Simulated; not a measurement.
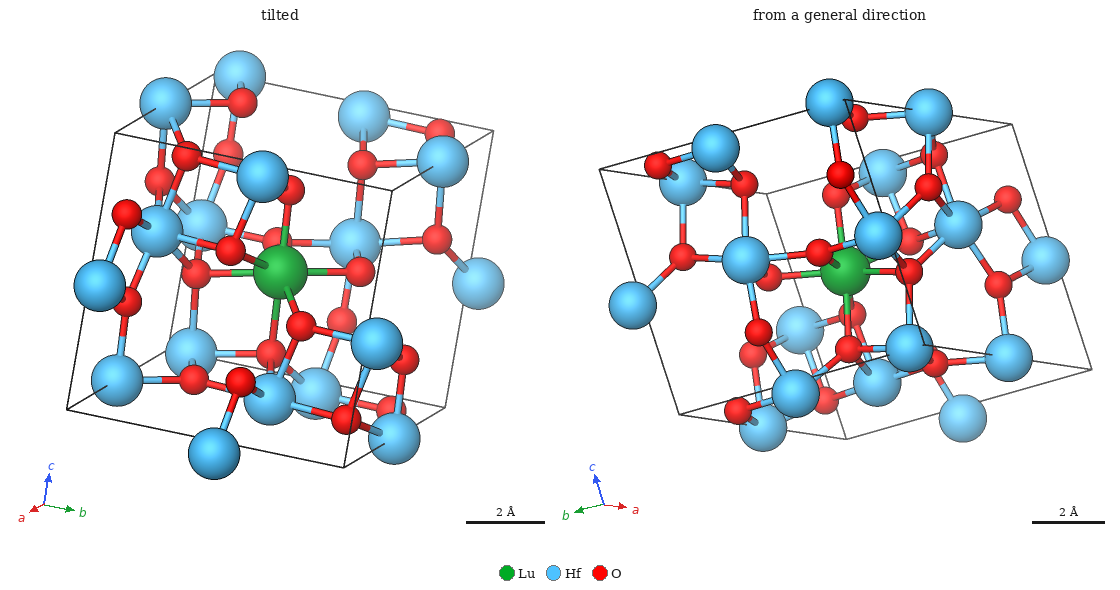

We look at a ball-and-stick model of the crystal slightly off an axis and from a general direction. Thin lines show the supercell, with boundary atoms drawn in all their periodic places. The host is HfO2, in a cell of 24 sites, and the cell is neutral.

**How does this supercell depart from the perfect host?**

Lutetium on a hafnium site (a substitutional impurity). It is bonded to seven O at about 2.2 to 2.3 Å. Some metal-metal contacts may not be counted.

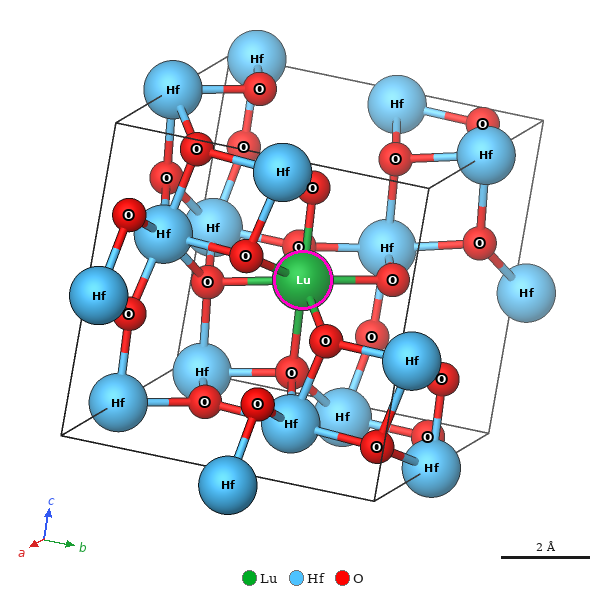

The same cell with a ring at the defect's site.

The atoms were relaxed in the host's cell with DFT PBE, scalar-relativistic, plane waves, PAW.

Timing: the PBE relaxation behind this (24 atoms in its input) took 2.5 min on 8 threads of Arm Neoverse V1, with a peak memory of 2.1 GiB. The machine was shared, and the program was a development build.
